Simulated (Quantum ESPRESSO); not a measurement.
## A series of single points on In$_{2}$Te$_{3}$

System: In$_{2}$Te$_{3}$ (Imm2, 5 atoms in the cell).
Method: Kohn-Sham DFT of a periodic cell, PBEsol, GBRV 1.5 PBEsol, no spin polarisation (Quantum ESPRESSO 7.5).

The 7 runs differ only in the geometry, by an even scaling of the cell at fixed fractional positions. The structure derives from a Materials Project entry.

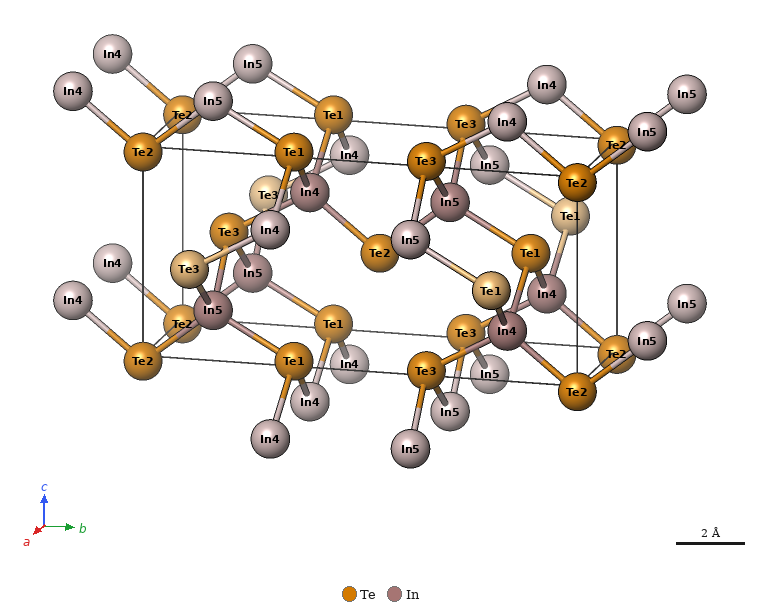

Figure 1. The structure of run 4 (ball-and-stick view of the cell 2 times as large as that of the calculation, set on its symmetry axes, seen slightly off an axis; neighbours outside the cell are drawn fainter; atoms are numbered from 1 in the order of the input). An atom can appear more than once, as a periodic image.

**Input of run 4**
```
&CONTROL
  calculation = 'scf'
  prefix = 'pwscf'
  outdir = './tmp'
  pseudo_dir = './pseudo'
  tstress = .true.
  disk_io = 'nowf'
/
&SYSTEM
  ibrav = 0
  nat = 5
  ntyp = 2
  ecutwfc = 56
  ecutrho = 448
  nbnd = 31
  occupations = 'smearing'
  smearing = 'fd'
  degauss = 0.00367493
/
&ELECTRONS
  conv_thr = 1d-09
  electron_maxstep = 120
  mixing_beta = 0.5
/
ATOMIC_SPECIES
Te   127.6000 te_pbesol_v1.uspp.F.UPF
In   114.8180 in_pbesol_v1.4.uspp.F.UPF
CELL_PARAMETERS angstrom
  -2.2370915000    6.7067840950    3.2243583125
   2.2370915000   -6.7067840950    3.2243583125
   2.2370915000    6.7067840950   -3.2243583125
ATOMIC_POSITIONS crystal
Te     0.3709840000    0.0234335000    0.3475505000
Te     0.9731835000    0.9731835000    0.0000000000
Te     0.6758830000    0.0234335000    0.6524495000
In     0.0787470000    0.2400540000    0.8386930000
In     0.4013610000    0.2400540000    0.1613070000
K_POINTS automatic
7 7 7 0 0 0
```

Command:
```bash
OMP_NUM_THREADS=1 mpirun -n 2 pw.x -nk 2 -in pw.in > pw.out
```

Lattice vectors (Å) and fractional positions of run 4:
```
  -2.237092    6.706784    3.224358
   2.237092   -6.706784    3.224358
   2.237092    6.706784   -3.224358
Te  0.370984  0.023434  0.347550
Te  0.973184  0.973184  0.000000
Te  0.675883  0.023433  0.652450
In  0.078747  0.240054  0.838693
In  0.401361  0.240054  0.161307
```

Run 3 differs from it as follows:
```diff
-  -2.2370915000    6.7067840950    3.2243583125
-   2.2370915000   -6.7067840950    3.2243583125
-   2.2370915000    6.7067840950   -3.2243583125
+  -2.2220770107    6.6617707649    3.2027176718
+   2.2220770107   -6.6617707649    3.2027176718
+   2.2220770107    6.6617707649   -3.2027176718
```

**Results, with one run withheld**

```tsv
run	volume per atom (Å³)	free energy per atom, from the lowest run given (meV)	pressure (GPa)	gap on the mesh (eV)
1	36.380	0.00	0.31	0.17
2	37.154	0.23	−0.52	0.00
3	37.928	?	?	?
4	38.702	11.57	−1.90	0.00
5	39.476	21.86	−2.47	0.00
6	40.250	34.74	−2.97	0.00
7	41.024	49.91	−3.41	0.00
```

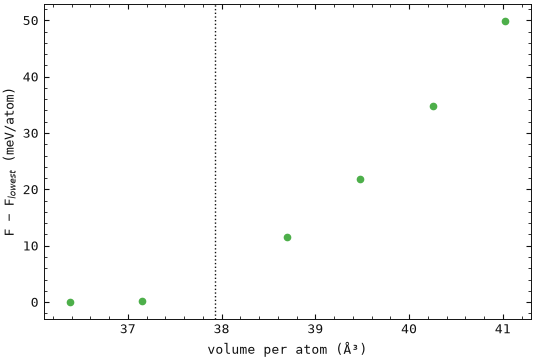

Figure 2. Free energy per atom of the runs given; the dotted line marks run 3.

Estimate the energy of run 3 from the others.

A cubic polynomial in V^(−2/3) (the Birch–Murnaghan form), fitted to the 6 runs given, misses them by under 0.01 meV per atom. With x = V^(−2/3) − 0.08729 Å⁻², it reads F = 12.425 − 7876.9 x + 1.1895e+06 x² + 6.2932e+06 x³ (meV per atom). At run 3 it gives 4.23 meV per atom, and the run itself gives 4.24. The slope of the fit gives a pressure −dF/dV of −1.19 GPa there, and the run prints −1.25 GPa. The two needn't agree exactly: the fit is approximate, and the printed stress carries an error of its own. The fit has its minimum at 36.719 Å³ per atom, where V d²F/dV² gives 39.7 GPa. Cell shape and fractional positions are held, so this is the stiffness under even scaling; the relaxed bulk modulus wasn't computed. The gap on the mesh lies between 0.00 eV (run 2) and 0.17 eV (run 1); run 3 has 0.00 eV. These are gaps of this functional on this mesh, which can miss the band edges; they aren't the measured gap.

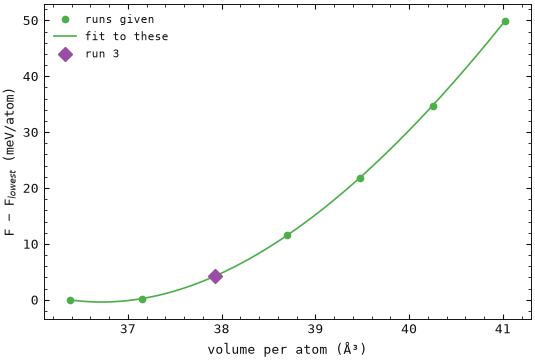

Figure 3. The fit and the withheld run.

**Some lines of the output (run 3)**
```
[...]
     total energy              =    -345.67120510 Ry
     total energy              =    -345.76248560 Ry
     total energy              =    -345.76640517 Ry
     total energy              =    -345.76674175 Ry
     total energy              =    -345.76683158 Ry
     total energy              =    -345.76684266 Ry
     total energy              =    -345.76684314 Ry
     total energy              =    -345.76684320 Ry
     total energy              =    -345.76684321 Ry
     the Fermi energy is     5.0998 ev
!    total energy              =    -345.76684321 Ry
     The total energy is F=E-TS. E is the sum of the following terms:
     Computing stress (Cartesian axis) and pressure
          total   stress  (Ry/bohr**3)                   (kbar)     P=      -12.49
```

Cost: 7 timed runs behind this (PBEsol single point; inputs of 5 atoms) took 4.5 to 5.2 min of wall time each (median 5 min), on 2 MPI ranks of AMD EPYC 7R43 (Zen 3). The hosts were shared, so the times are rough.
